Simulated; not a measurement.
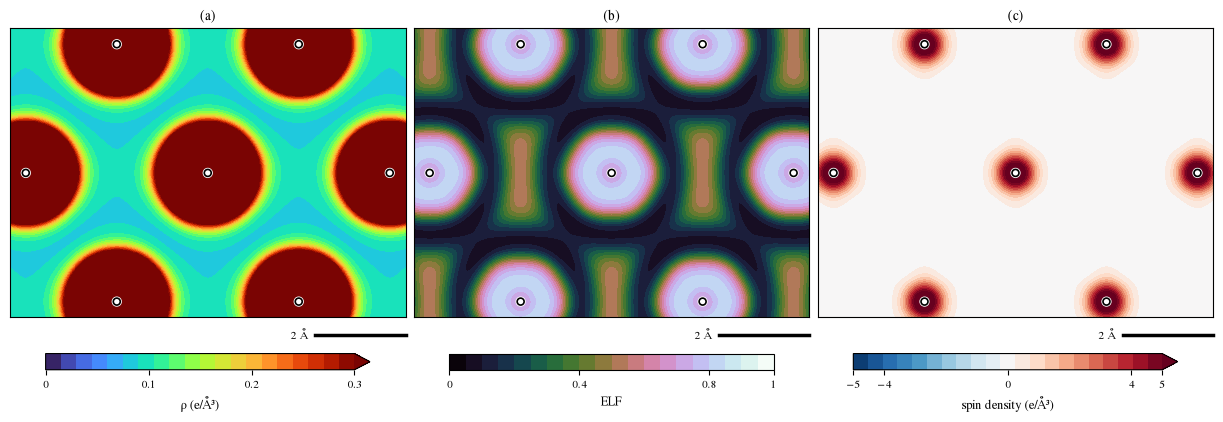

Figure 1: Er. (a) valence electron density; (b) electron localisation function; (c) magnetisation density (up minus down) on the (101̄) plane of the conventional cell. Circles mark the nuclei in the plane (Er).

Space group Im-3m; a cell that goes back to a database of computed crystals (as listed there, or changed since), not necessarily the ambient phase; the SCF solution may not be the lowest one; no Hubbard U on the f states and no spin–orbit coupling; the program warned that a lower state may break the symmetry and an open shell was started evenly filled; spin-polarised.

The calculation used an electronic-structure code, Kohn-Sham DFT of a periodic cell, PBE, built-in PAW.

The density is the valence pseudo-density of a PAW calculation; it isn't the true density close to the nuclei.

Input file:

```
crystal:
  lattice:
    - [-2.0167314132, 2.0167314132, 2.0167314132]
    - [2.0167314132, -2.0167314132, 2.0167314132]
    - [2.0167314132, 2.0167314132, -2.0167314132]
  atoms:
    - { symbol: Er, position: [0.0, 0.0, 0.0], spin: 3.0 }
hamiltonian:
  xc: pbe
  pseudopotentials: { kind: paw }
magnetization:
  spin_polarized: true
kpoints:
  mp_grid: { grid: [9, 9, 9] }
scf:
  occupations: { method: fermi_dirac, width: 0.05 }
output:
  forces: true
  stress: true
  eigenvalues: true
  write_density: true
  write_potential: true
  elf: true
  volumetric_format: npy
```

Launched as:

```sh
dft run input.yaml --threads 1 --pin off --max-ram 2560MiB --backend cpu --events-out ev --progress --plain --runs-dir out
```

Below, planes, directions and counts refer to the conventional cell (a = 4.03 Å, b = 4.03 Å, c = 4.03 Å, α = 90.00°, β = 90.00°, γ = 90.00°).

Q: Describe what can be read from this map.

A:
- Atoms in the plane: Er.
- Er–Er (3.49 Å): the density is about 0.09 e/Å³ at the midpoint; the ELF is about 0.10 at the midpoint: no shared electron pair shows on this line.
- Between the atoms the lowest density in this plane is 0.09 e/Å³.
- The features right at Er lie inside the PAW spheres, where the map follows smoothed inner orbitals and isn't to be read closely.
- The largest spin moments sit on Er: +2.4 μB (×2) in one cell of 2 atoms: parallel main moments, as they must be, since the calculation's own cell holds one magnetic site. The cell of the calculation (1 atoms) carries 2.4 μB of net spin moment.

Timing: a run of the PBE single point behind this needed 26 s (wall time) on one thread of Intel Xeon at 2.3 GHz, with a peak memory of 0.34 GiB. The host was shared, and the program was a development build.
